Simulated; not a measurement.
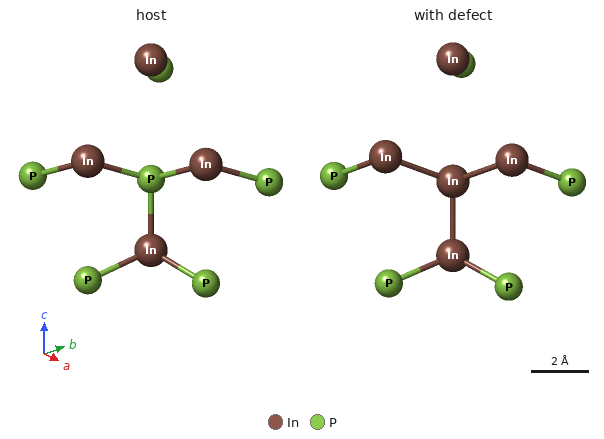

Left: perfect InP. Right: the same region with one point defect, after relaxing the atoms in a supercell of 36 sites. The picture is a ball-and-stick view of the atoms within 4.6 Å of one point, in a slice 3.4 Å thick across the line of sight, seen slightly off an axis.

These are results of DFT PBE, scalar-relativistic, plane waves, PAW, not measurements. Settings: plane-wave cutoff 420 eV; k-point mesh 2 × 2 × 2; occupations gaussian; smearing width 0.01 eV; mesh shifted by (0.5, 0.5, 0.5); no spin polarisation. The cell is small and the k-mesh coarse, so the numbers are rough. The axes drawn are those of the host's conventional cell.

What kind of defect was made?

A phosphorus atom is replaced by indium.

The charge state of the cell is 0.

What does the relaxation do around it?

In the host the P atom has 4 In at 2.58 to 2.59 Å; the In atom ends with 4 In at 2.69 to 2.83 Å. Of the host's atoms, an indium atom moves furthest from its site, by 0.25 Å. The In atom itself moves 0.09 Å from where it was put.

Wall time of the runs with 36 atoms in the input, where recorded: PBE single point, 18 s on 4 threads of Intel Xeon Platinum 8175M (Skylake/Cascade Lake); PBE relaxation, 15 min on 4 threads of Intel Xeon Platinum 8259CL (Skylake/Cascade Lake). Each time covers all that its run computed. The machines were shared, and the program was a development build.
